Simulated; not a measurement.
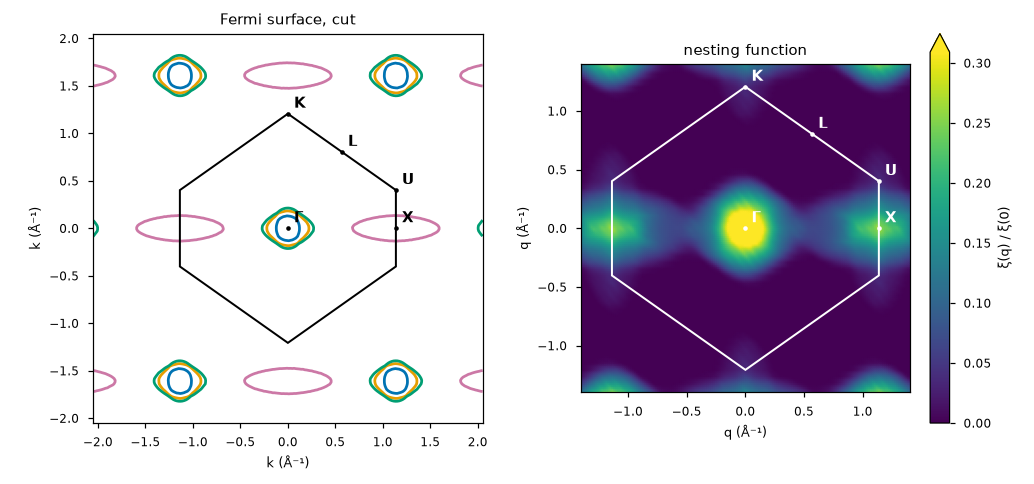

LuP in space group Fm-3m: a cut of the Fermi surface and the nesting function ξ(q) = Σ δ(ε_k) δ(ε_k+q) over all sheets (each δ a Gaussian as wide as the level changes between mesh points, at least 0.03 eV; heights depend on it), both in the plane through Γ, X and L.

Method: DFT PBEsol, spin-orbit coupling, plane waves, PAW; levels and slopes on a dense k mesh at the converged density. Non-magnetic. With an inversion centre and no moment every band is doubly degenerate; a pair is shown and named once. k mesh for the levels: 28×28×28. The geometry was not relaxed (residual pressure −4 GPa). The cell comes from a database of computed structures, not from a measurement.

Where does the nesting function have its highest maximum apart from q = 0?

Answer. The highest maximum lies at X, at q = (0.00, −0.50, −0.50) in units of the primitive reciprocal vectors. It reaches 0.28 of the value at q = 0, against a mean of 0.03. A peak of ξ alone doesn't prove an instability there.

Necks and pockets thinner than about two mesh steps aren't resolved, so separate pockets may in truth be joined.

Cost: the run behind this (2 atoms in its input) took 4.9 min (wall time) on one thread of Arm Neoverse V1. The command was `dft run input.yaml --threads 1 --pin off --max-ram 3072MiB --backend cpu --events-out ev --progress --plain --runs-dir out`. The host was shared, and the program was a development build.
